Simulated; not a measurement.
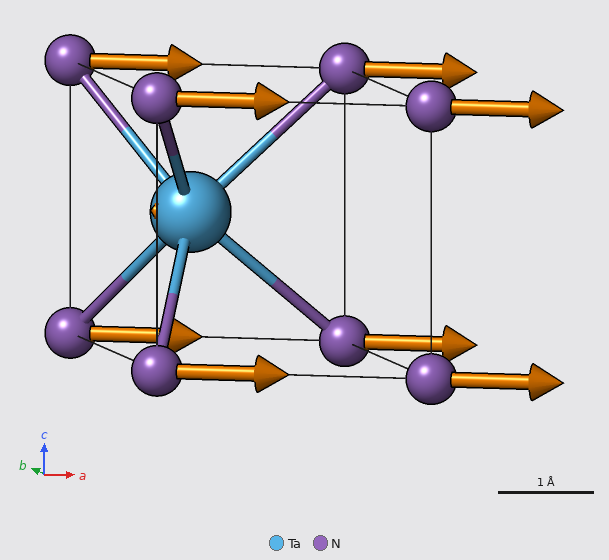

The lowest optical mode of crystalline TaN relaxed at −1 GPa, space group P-6m2 (No. 187), at the zone centre. The orange arrows are the displacements of the atoms (eigenvector over the root of the mass), of arbitrary overall length and sign. A ball-and-stick model of the cell of the calculation, seen slightly off an axis.

These are results of an electronic-structure code, DFT PBE, scalar-relativistic, plane waves, PAW, not measurements. (plane-wave cutoff 420 eV; k-point mesh 18 × 18 × 14; occupations fermi dirac; smearing width 0.15 eV; target pressure -1 GPa; no spin polarisation)

The frequencies depend somewhat on the k-mesh and the smearing.

Question: Is the structure stable against all modes at this point?

Answer: Yes: this softest mode has a real frequency, and so have all others here. That speaks for this wave vector alone: the rest of the zone isn't judged here. This is the E′ mode (doubly degenerate; one member of the set is drawn) at 508 cm⁻¹, the lowest optical level, infrared- and Raman-active by symmetry. The N sublattice moves against the Ta sublattice, along a; the kinetic energy is shared as N 93 %, Ta 7 %. In this calculation the crystal has no gap, so free carriers would screen its infrared response.

Run time: the PBE phonon run behind this needed 56 s of wall time on one thread of Intel Xeon Platinum 8488C (Sapphire Rapids), with a peak memory of 0.93 GiB. The command was `dft run input.yaml --threads 1 --pin off --max-ram 3072MiB --backend cpu --events-out ev --progress --plain --runs-dir out`. The host was shared, so the time is rough. The program was a development build.
